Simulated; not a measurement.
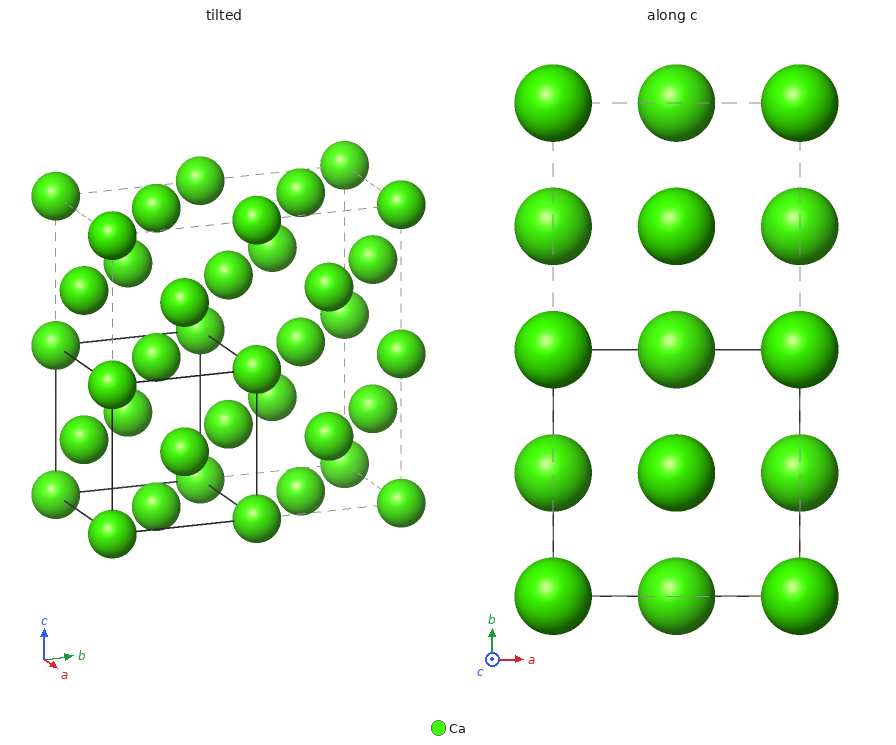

The crystal in a spheres-only representation, seen slightly off an axis and along the c axis. A block of 1×2×2 cells is shown, with one conventional unit cell in solid outline.

- The element is calcium.
- It belongs to space group Fm-3m (No. 225) and has a face-centred cubic lattice.
- In terms of structure types, this is face-centred cubic (Cu type).
- The cell holds four atoms.
- Ca bonds to twelve Ca in a cuboctahedral arrangement.

Its origin is a measured structure from the Crystallography Open Database. Earlier steps of the study may have refined or changed the cell and positions. It went into a calculation with the program.

The run behind this took 1.8 s on one thread (processor not recorded). The program was a development build.
